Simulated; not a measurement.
TaN: single-point calculation

- system: TaN (P6₃/mmc, 4 atoms in the cell)
- method: DFT PBEsol, scalar-relativistic, plane waves, PAW, spin-polarised

The structure derives from an entry of the Crystallography Open Database.

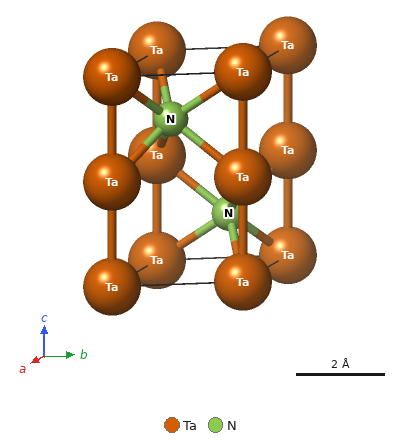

*The structure (ball-and-stick view of the cell of the calculation, seen slightly off an axis). An atom can appear more than once, as a periodic image.*

Near neighbours in the periodic cell (some may lie outside the picture): Ta has 6 N at 2.15 Å and 2 Ta at 2.46 Å; N has 6 Ta at 2.15 Å.

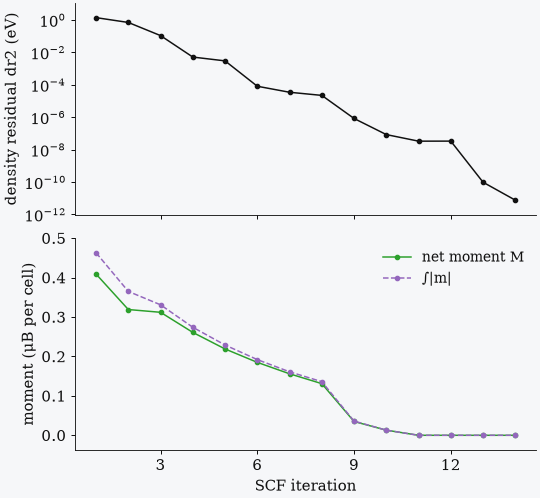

*Convergence of the self-consistent field: density residual dr2 and magnetic moment against the SCF iteration.*

The residual falls almost steadily, with no more than small rises. The net moment goes from 0.4 to 0.0 μB per cell, and ∫|m| falls to zero.

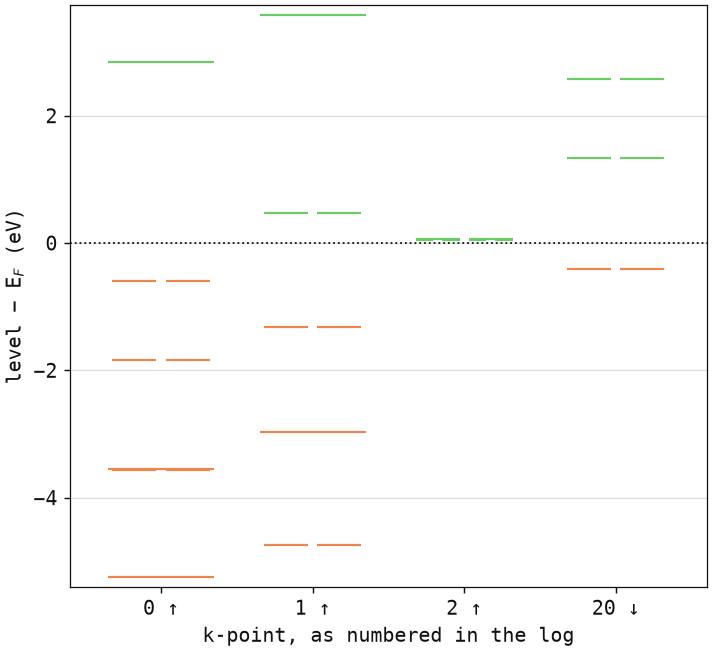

*Kohn–Sham levels near the Fermi level (dotted) at the few k-points that the log prints; levels within 0.02 eV of each other stand side by side.*

The system is metallic on the full mesh.

The input that produced these results follows, with the program's output.

Input
```yaml
crystal:
  lattice:
    - [3.0480019786, 0.0, 0.0]
    - [-1.5240009893, 2.6396471442, 0.0]
    - [0.0, 0.0, 4.918]
  atoms:
    - { symbol: Ta, position: [0.0, 0.0, 0.0], spin: 1.0 }
    - { symbol: Ta, position: [0.0, 0.0, 0.5], spin: 1.0 }
    - { symbol: "N", position: [0.3333333333, 0.6666666667, 0.25] }
    - { symbol: "N", position: [0.6666666667, 0.3333333333, 0.75] }
basis:
  ecutwfc: 420
kpoints:
  mp_grid: { grid: [6, 6, 4] }
hamiltonian:
  xc: pbesol
scf:
  occupations: { method: gaussian, width: 0.1 }
  lower_state_search: "off"
output:
  forces: true
  stress: true
  eigenvalues: true
  populations: true
magnetization:
  spin_polarized: true
```

Launch command:
```bash
dft run input.yaml --threads 2 --pin off --max-ram 5120MiB --backend cpu --events-out ev --progress --plain --runs-dir out
```

What the program printed
```
Engine: dft, x86_64-unknown-linux-gnu
Pseudopotentials: kind: paw
Pseudopotential: Ta, paw, valence charge 13, recommended cutoff 420 eV (normal), Ta.paw
Pseudopotential: N, paw, valence charge 5, recommended cutoff 420 eV (normal), N.paw
Functional definition: PBEsol
  exchange = pbesol_x
  correlation = pbesol_c
Crystal: 4 atoms, lattice volume = 39.569 Å³
Basis set: ecut = 420 eV, 785 PW (Γ), exchange–correlation on 48×48×72 points (8 copies of the dense FFT grid, shifted against one another)
Bands: 23, of which v1, the nominal top of the filled ones, is band 18 counted from 1 (17 counted from 0)
Symmetry: 24 space group operations
Space group: P63/mmc (ITA 194), of the structure as read, at distance tolerance 3.4e-5 Å
Magnetic group: BNS 194.263 (UNI 1493), of the structure as read, at distance tolerance 3.4e-5 Å
k-points: 21 of 144
Non-local potential: Ta, projectors of the file, l = 0: 3, l = 1: 2, l = 2: 2, l = 3: 1
Non-local potential: N, projectors of the file, l = 0: 2, l = 1: 2, l = 2: 1
PAW form: soft (Blöchl's): semilocal exchange-correlation on the pseudo side does not see the compensation charge
PAW frozen core: Ta, regenerated for the run's functional, and the local potential with it (the file was generated under x = pbe(κ = 0.804, μ = 0.2195149727645171), c = pbe(β = 0.06672455060314922))
PAW frozen core: N, regenerated for the run's functional, and the local potential with it (the file was generated under x = pbe(κ = 0.804, μ = 0.2195149727645171), c = pbe(β = 0.06672455060314922))
PAW one-centre angular grid: Ta, 590 points (default); XC on 64 Gauss nodes
PAW one-centre angular grid: N, 110 points (default); XC on 64 Gauss nodes
Initial density: superposition of atomic densities (chi_scale 0.1, normalization cell, long waves kept (reshape's long-wave potential 0.00 eV rms))
Starting moments: Σ|m| = 2 μB on 2 of 4 sites
Initial wavefunctions: pseudopotential atomic-orbital guess
Functional: x = pbesol(κ = 0.804, μ = 0.12345679012345678), c = pbesol(β = 0.046)
SCF iter   1: F=—  HF=-20372.092808 eV  |F-HF|=—  |Δ(HF+E_count)|=         —  Δρ=5.33e-2 (↑4.62e-2 ↓5.33e-2)  dr2=1.36e0  dr2_m=5.65e-1  M=0.409 μB ∫|m|=0.463 μB  β_m=0.30  ethr=3.10e-3  ⟨swp⟩=5.6  Hψ=4419  notcnv=0
preconditioner: auto → Kerker (q_TF=auto, 2.686 Å⁻¹)  [metal: Δε(μ)=0.028 eV  Ē_g=10.745 eV  σ=0.100 eV  W_gap=0.16  n_scr=10 (ndim 8)  ℏωp=26.4 eV  f_vac=0.000  D(μ)=3.13/eV (n_scr^D=34)]
spin=Collinear: Kerker preconditioning applied to the charge; magnetization (m = ρ↑ − ρ↓) channel mixes plain (no charge-response kernel on spin).
SCF iter   2: F=—  HF=-20372.042438 eV  |F-HF|=—  |Δ(HF+E_count)|=   5.04e-2  Δρ=3.96e-2 (↑3.31e-2 ↓3.96e-2)  dr2=6.86e-1  dr2_m=3.04e-1  M=0.319 μB ∫|m|=0.365 μB  β_m=0.30  ethr=3.10e-3  ⟨swp⟩=1.1  Hψ=1305  notcnv=0
SCF iter   3: F=—  HF=-20371.958377 eV  |F-HF|=—  |Δ(HF+E_count)|=   8.41e-2  Δρ=2.49e-2 (↑1.97e-2 ↓2.49e-2)  dr2=1.06e-1  dr2_m=1.53e-1  M=0.312 μB ∫|m|=0.331 μB  β_m=0.30  ethr=1.91e-3  ⟨swp⟩=2.1  Hψ=1475  notcnv=0  defer=10
SCF iter   4: F=—  HF=-20371.953456 eV  |F-HF|=—  |Δ(HF+E_count)|=   4.92e-3  Δρ=1.54e-2 (↑1.52e-2 ↓1.54e-2)  dr2=5.04e-3  dr2_m=8.32e-2  M=0.261 μB ∫|m|=0.274 μB  β_m=0.30  ethr=2.94e-4  ⟨swp⟩=2.6  Hψ=1841  notcnv=0  defer=24
SCF iter   5: F=—  HF=-20371.969113 eV  |F-HF|=—  |Δ(HF+E_count)|=   1.57e-2  Δρ=1.14e-2 (↑1.14e-2 ↓1.14e-2)  dr2=2.93e-3  dr2_m=4.59e-2  M=0.219 μB ∫|m|=0.229 μB  β_m=0.30  ethr=1.40e-5  ⟨swp⟩=1.3  Hψ=1247  notcnv=0  defer=25
SCF iter   6: F=—  HF=-20371.978809 eV  |F-HF|=—  |Δ(HF+E_count)|=   9.70e-3  Δρ=8.41e-3 (↑8.38e-3 ↓8.41e-3)  dr2=7.98e-5  dr2_m=2.55e-2  M=0.185 μB ∫|m|=0.192 μB  β_m=0.30  ethr=8.13e-6  ⟨swp⟩=2.6  Hψ=1594  notcnv=0  defer=25
SCF iter   7: F=—  HF=-20371.984138 eV  |F-HF|=—  |Δ(HF+E_count)|=   5.33e-3  Δρ=6.33e-3 (↑6.33e-3 ↓6.30e-3)  dr2=3.40e-5  dr2_m=1.45e-2  M=0.156 μB ∫|m|=0.161 μB  β_m=0.30  ethr=2.22e-7  ⟨swp⟩=2.4  Hψ=1612  notcnv=0  defer=25
Mixer restart at iter 7: flushing history
spin-set hold released at iteration 7 (site moments contracting): the magnetisation degrees of freedom join the quasi-Newton model from the next iteration; the mixer history was flushed
SCF iter   8: F=—  HF=-20371.987366 eV  |F-HF|=—  |Δ(HF+E_count)|=   3.23e-3  Δρ=4.81e-3 (↑4.81e-3 ↓4.79e-3)  dr2=2.18e-5  dr2_m=8.34e-3  M=0.131 μB ∫|m|=0.136 μB  β_m=0.65  ethr=9.44e-8  ⟨swp⟩=2.5  Hψ=1845  notcnv=0  defer=25
SCF iter   9: F=—  HF=-20371.992918 eV  |F-HF|=—  |Δ(HF+E_count)|=   5.55e-3  Δρ=6.13e-4 (↑6.13e-4 ↓6.08e-4)  dr2=8.22e-7  dr2_m=1.35e-4  M=0.035 μB ∫|m|=0.036 μB  β_m=0.82  ethr=6.05e-8  ⟨swp⟩=3.0  Hψ=2128  notcnv=0  defer=25
SCF iter  10: F=—  HF=-20371.993207 eV  |F-HF|=—  |Δ(HF+E_count)|=   2.89e-4  Δρ=2.19e-4 (↑2.19e-4 ↓2.17e-4)  dr2=8.35e-8  dr2_m=1.72e-5  M=0.013 μB ∫|m|=0.013 μB  β_m=0.91  ethr=2.28e-9  ⟨swp⟩=3.0  Hψ=2412  notcnv=0  defer=25
SCF iter  11: F=—  HF=-20371.993252 eV  |F-HF|=—  |Δ(HF+E_count)|=   4.47e-5  Δρ=1.23e-5 (↑1.23e-5 ↓8.45e-6)  dr2=3.28e-8  dr2_m=3.19e-8  M=0.000 μB ∫|m|=0.000 μB  β_m=0.96  ethr=2.32e-10  ⟨swp⟩=4.2  Hψ=2896  notcnv=0  defer=25
iter 12 did not close the SCF: its close was put off for a magnetic moment that had not settled (scf_convergence_deferred on its scf_iter line)
SCF iter  12: F=-20371.993252 eV  HF=-20371.993252 eV  |F-HF|=2.75e-8  |Δ(HF+E_count)|=   6.13e-8  Δρ=6.28e-6 (↑3.68e-6 ↓6.28e-6)  dr2=3.30e-8  dr2_m=1.50e-9  M=0.000 μB ∫|m|=0.000 μB  β_m=0.82  ethr=9.12e-11  ⟨swp⟩=5.0  Hψ=3948  notcnv=0
iter 13 did not close the SCF: its close was put off for a magnetic moment that had not settled (scf_convergence_deferred on its scf_iter line)
SCF iter  13: F=-20371.993252 eV  HF=-20371.993252 eV  |F-HF|=1.46e-10  |Δ(HF+E_count)|=   6.18e-9  Δρ=8.38e-7 (↑8.38e-7 ↓8.14e-7)  dr2=9.63e-11  dr2_m=2.27e-10  M=-0.000 μB ∫|m|=0.000 μB  β_m=0.91  ethr=9.12e-11  ⟨swp⟩=2.0  Hψ=2897  notcnv=0
SCF iter  14: F=-20371.993252 eV  HF=-20371.993252 eV  |F-HF|=3.64e-12  |Δ(HF+E_count)|=  2.18e-10  Δρ=1.64e-7 (↑1.64e-7 ↓1.39e-7)  dr2=7.54e-12  dr2_m=6.63e-12  M=-0.000 μB ∫|m|=0.000 μB  ethr=1.00e-12  ⟨swp⟩=1.0  Hψ=2577  notcnv=0
WARN: the starting moments were not kept: the SCF closed with an absolute magnetisation of 4.1e-6 μB, where they sum to 2 μB in size (2 sites). That is at most 0.1 of that sum. Measured as dr2_m measures the in/out step, that magnetisation stands 1.6e-12 eV from none, at or under the dr2_threshold of 1.0e-7 eV: it is no larger than a step whose dr2_m would equal this threshold. The system may hold no moment; this SCF shows only that its start led to no more than that. To try another start: raise the starting moments (crystal.atoms[].spin, magnetization.per_species, magnetization.initial_magnetization, or on a non-collinear deck that types none of these the spinor_matrix: blocks that start its atoms; where the total moment is fixed, keep their sum and leave initial_magnetization as it is; typed ones take the place of any that the run laid by itself, positive ones on a crystal's lanthanoids without a Hubbard term where scf.initial_density.shell_occupations: [] is typed) or, if the notice of its spin-set hold's release reads "site moments contracting" or "site moments show no strong build", lengthen the hold (scf.mixing.spin_hold: { on: { confirm: 4 } }). Each may lead to a state that holds a moment. A second SCF, from the converged charge density, with the starting moments and any scf.initial_density.shell_occupations laid on it anew, would have followed, and was not run: the deck does not ask for one (magnetization.retry_lost_moments is false, the default). To let it run, set magnetization.retry_lost_moments: true and run the deck again, where that key's refused combinations let it; where memory then withholds it, that run's warning says so.
SCF 1 converged in 14 iterations: F = -20371.993252 eV  dr2 = 7.54e-12
  greatest PAW one-centre occupation: 1.000 electrons in one spin orbital (limit 2), on the Ta atom at site 1 (counted from 0), in its partial waves of l = 0
SCF converged after 14 iterations
Magnetization: -0.0000 μB (18.0000 up, 18.0000 down)
Absolute magnetization: 0.0000 μB (∫|ρ↑−ρ↓|, with the PAW one-centre terms)
Spin contamination: 0.0000 ħ² per cell (⟨S²⟩ above its minimum at these occupations)
Per-site moments (μB) at R_I (Å): [(-5.301361670058221e-7, 0.8855254118781838), (-5.30136167016304e-7, 0.885525411878184), (4.637744023938215e-7, 0.885525411878184), (4.637744023378944e-7, 0.8855254118781838)]
Free energy (F): -20371.993252 eV
Harris-Foulkes:  -20371.993252 eV  (|F-HF|=3.64e-12)
Internal energy: -20371.979288 eV  (E = F + TS)
E sigma→0 (E₀):  -20371.986270 eV
Entropy (-TS):   -0.013964 eV (-3.491 meV/atom)
Fermi energy:    22.733481 eV
--- Per-component energies (eV) ---
  E_band       = -38.289326
  E_kinetic    = 1019.948086
  E_local      = -1153.315117  (includes V_loc(G=0)·N_el)
  E_nonlocal   = 130.734531
  E_hartree    = 404.331629
  E_xc         = -561.174749
  E_vxc        = -570.299842  (∫ρ·V_xc dr)
  E_paw        = -16794.362684  (= ΣΔE_a)
  E_vpaw       = -274.020784  (= ΣTr[D̂ρ^β])
  E_aug_tail   = 0.000525  (compensation charges beyond the density's cutoff)
  E_ewald      = -3418.625000
  E_core_change = 0.483491  (= ΣΔE_core)
  E_smearing   = -0.013964  (= −TS)
  E_closure    = 0.000000  (closes the sum)
  Σ components = -20371.993252   (vs F -20371.993252, Δ=0.00e0)
--- Forces (eV/Å), atoms counted from 1 ---
  atom   1  Ta    -0.00000000    -0.00000000    -0.00000000
  atom   2  Ta    -0.00000000     0.00000000     0.00000000
  atom   3  N      0.00000000    -0.00000000     0.00000000
  atom   4  N     -0.00000000     0.00000000     0.00000000
  max |Σ_I F_I| component: 5.55e-17 eV/Å
--- Stress (GPa, compression-positive) ---
       20.018184       0.000000       0.000000
       -0.000000      20.018184       0.000000
        0.000000       0.000000     104.976551
  P = ⅓ Tr σ = 48.3376 GPa (483.376 kbar)
--- Band table (eV; the first three rows and the last of 42) ---
  k-point 0 ↑: bands = ["-46.0276", "-45.7205", "-14.3426", "-12.4607", "-12.4607", "-12.0821", "-12.0821", "-11.2739", "3.8585", "7.2827", "12.6322", "14.8772", "14.8772", "17.4782", "19.1598", "19.1598", "19.1837", "20.8973", "20.8973", "22.1355", "22.1355", "25.5739", "27.0545"]
  k-point 1 ↑: bands = ["-45.9833", "-45.7662", "-13.9546", "-12.4074", "-12.4074", "-12.1397", "-12.1397", "-11.8010", "4.2953", "6.6086", "13.5434", "15.2755", "15.2755", "17.1699", "17.9909", "17.9909", "19.7578", "21.4207", "21.4207", "23.2013", "23.2013", "26.3172", "26.5282"]
  k-point 2 ↑: bands = ["-45.8755", "-45.8755", "-12.9451", "-12.9451", "-12.2756", "-12.2756", "-12.2756", "-12.2756", "5.3608", "5.3608", "15.4227", "15.4227", "16.3912", "16.3912", "16.3912", "16.3912", "22.7792", "22.7792", "22.7792", "22.7792", "22.8004", "22.8004", "27.4029"]
  k-point 20 ↓: bands = ["-45.8169", "-45.8169", "-12.8719", "-12.8719", "-12.8304", "-12.8304", "-12.7380", "-12.7380", "6.2137", "6.2137", "14.3879", "14.3879", "15.9137", "15.9137", "16.6387", "16.6387", "22.3285", "22.3285", "24.0759", "24.0759", "25.3100", "25.3100", "27.7809"]
--- Löwdin populations: 4 sites ---
  site symbol       q [e]    m [muB]
     0     Ta     12.2817    -0.0000
     1     Ta     12.2817    -0.0000
     2      N      5.6462     0.0000
     3      N      5.6462     0.0000
  spilling = 0.004009 (of n_electrons = 36.000000)
```

File populations.tsv
```
# site	symbol	l	j	q_up	q_dn
# orbitals = lowdin
# n_electrons = 36.000000
# spilling = 0.004009
0	Ta	0_5S	-	0.964178	0.964178
0	Ta	0_6S	-	0.246462	0.246462
0	Ta	1_5P	-	2.984594	2.984594
0	Ta	2_5D	-	1.945603	1.945605
1	Ta	0_5S	-	0.964178	0.964178
1	Ta	0_6S	-	0.246462	0.246462
1	Ta	1_5P	-	2.984594	2.984594
1	Ta	2_5D	-	1.945603	1.945605
2	N	0_2S	-	0.715566	0.715566
2	N	1_2P	-	2.107516	2.107516
3	N	0_2S	-	0.715566	0.715566
3	N	1_2P	-	2.107516	2.107516
```

Results in brief

| quantity | value |
| --- | --- |
| outcome | converged |
| space group (tolerance 0.01 Å) | P6₃/mmc (194) |
| electrons treated | 36 |
| free energy | −20371.9933 eV |
| Fermi energy | 22.733 eV |
| gap on the k-point mesh | none (metallic) |
| net moment of the cell | 0.00 μB |
| integrated absolute moment | 0.00 μB |
| pressure | 48.34 GPa |
| largest force (length of the vector) | under 0.001 eV/Å |
| hardware | 2 threads of Intel Xeon @ 2.50GHz (Skylake/Cascade Lake), 32 GiB of memory available, shared host |
| wall time | 3.1 s (CPU time 5.5 s) |
| peak memory | 0.38 GiB |

Remarks

Warnings of the run: starting moments were lost or changed. Spin–orbit coupling is left out, which matters for Ta.
